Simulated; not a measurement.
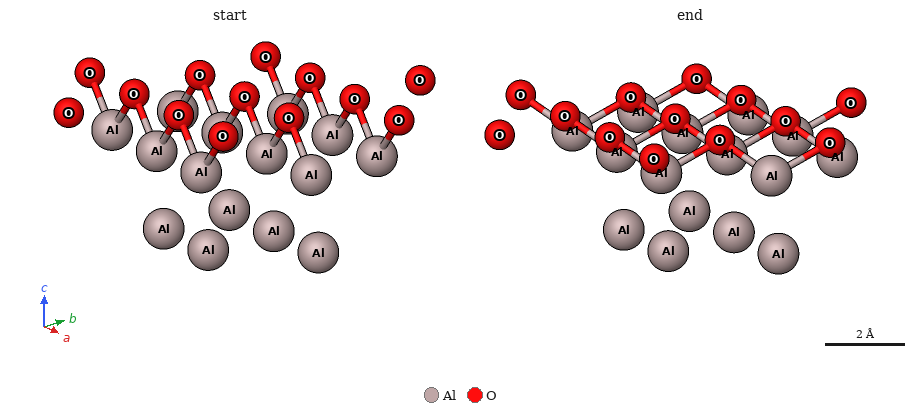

The structure of a slab of composition Al$_{8}$O (cut from the P6_3/mmc phase) before (left) and after (right) a constrained relaxation, at one scale.

Style: ball-and-stick. Shown: the atoms within 5.0 Å of the atom that moves most (axes of the 3 × 2 repeat of the cell, outlined in the plane, without the vacuum), slightly off an axis.

Case: O put at a bridge Al-Al site. The slab is the (0 0 1) face of Al with O on it. 4 atoms are held fixed.

Computed with an electronic-structure code, DFT PBEsol, scalar-relativistic, plane waves, PAW.

Input file:
```yaml
crystal:
  lattice:
    - [2.8362844922, 0.0, 0.0]
    - [-1.4181422461, 2.4562944226, 0.0]
    - [0.0, 0.0, 35.3137615421]
  atoms:
    - { symbol: Al, position: [0.3333333333, 0.6666666667, 0.2406993656] }
    - { symbol: Al, position: [0.0, 0.0, 0.3066945262] }
    - { symbol: Al, position: [0.6666666667, 0.3333333333, 0.3726896867] }
    - { symbol: Al, position: [0.0, 0.0, 0.4386848473] }
    - { symbol: Al, position: [0.3333333333, 0.6666666667, 0.5041562492] }
    - { symbol: Al, position: [0.0, 0.0, 0.5704373706] }
    - { symbol: Al, position: [0.6666666667, 0.3333333333, 0.6367922409] }
    - { symbol: Al, position: [0.0, 0.0, 0.7041304592] }
    - { symbol: O, position: [0.5, 1.0, 0.7386778975] }
basis:
  ecutwfc: 420
kpoints:
  mp_grid: { grid: [12, 12, 1] }
hamiltonian:
  xc: pbesol
scf:
  occupations: { method: gaussian, width: 0.1 }
output:
  forces: true
  eigenvalues: true
  write_density: true
  write_potential: true
  elf: true
  volumetric_format: npy
relax:
  adjacent_minimum: "off"
  f_tol: 0.03
  max_steps: 70
  constraints: [{ sites: [0, 1, 2, 3] }]
efield:
  axis: 3
  dipole_correction: true
  ramp_width: 0.04
```

Launched with:
```bash
dft run input.yaml --threads 2 --pin off --max-ram 5120MiB --backend cpu --events-out ev --progress --plain --runs-dir out
```

### Describe what moved and what it gained.

The energy falls by 1.959 eV per cell of the calculation in 7 accepted moves (8 points after the start). The largest force component goes from 4.7 to 0.015 eV/Å. 1 step only repeated the SCF at the same geometry. The atom that moves furthest is O9 (0.96 Å at 58° to the normal (−c side)). By element the largest moves are O 0.96 Å, Al 0.03 Å. The cell stays as it was. Near-neighbour distances that change, for instance: Al8–O9 2.743 → 1.792 Å, Al8–O9 (another image) 1.871 → 1.792 Å. New near contacts form, among them: Al8–O9 (2.74 → 1.79 Å). Among the angles between lasting bonds that change: O9–Al8–O9 98.6° → 104.6°, Al8–O9–Al8 98.6° → 104.6°. Cost: 2.4 min on 2 threads of Intel(R) Xeon(R) Processor @ 2.70GHz, on a shared host, peak memory 0.6 GiB.

Limits of the set-up: the periodic images lie only 2.8 Å apart, so the values are limited by the cell's size.
